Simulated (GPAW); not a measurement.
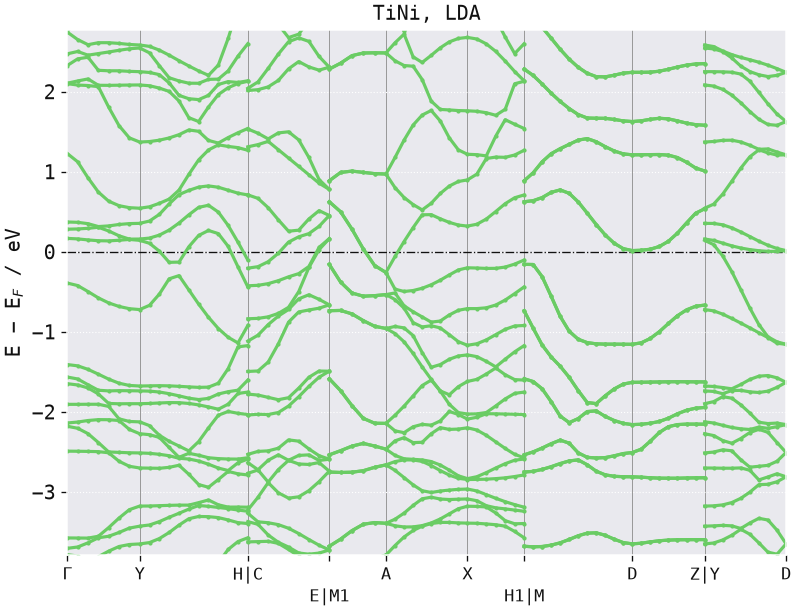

Band structure. Energies are counted from the Fermi level.

Calculation on TiNi, space group P2_1/m (No. 11), 4 atoms in the cell; a = 2.88 Å, b = 4.11 Å, c = 4.67 Å, α = 90.00°, β = 97.94°, γ = 90.00°.

GPAW 26.7.0; LDA, the program's PAW data sets (release 1.2.1) made for this functional, collinear spin, ferromagnetic start that ends with little or no moment, no spin-orbit coupling, 6×4×4 k mesh, 600 eV cutoff, Fermi-Dirac smearing of 0.05 eV.

> Metal, semiconductor or insulator?

A metal: 4 bands cross the Fermi level along this path.

The k mesh is coarse (spacing up to 0.38 Å⁻¹), so the values aren't converged. The cell is at −11 GPa in this functional. Bands are joined in order of energy, so crossings between the computed points show as kinks or gaps. In reduced coordinates of the cell that was run, Y is (0, 0, 0.5), H is (−0.466, 0, 0.604), C is (−0.5, 0, 0.5), E is (−0.5, 0.5, 0.5), M1 is (−0.534, 0.5, 0.396), A is (−0.5, 0.5, 0), X is (−0.5, 0, 0), H1 is (−0.534, 0, 0.396), M is (−0.466, 0.5, 0.604), D is (0, 0.5, 0.5) and Z is (0, 0.5, 0).

Time and hardware: the LDA band structure behind this (4 atoms in its input) needed 7.8 min of wall time on one thread of Arm Neoverse V1. The host was shared with other jobs.
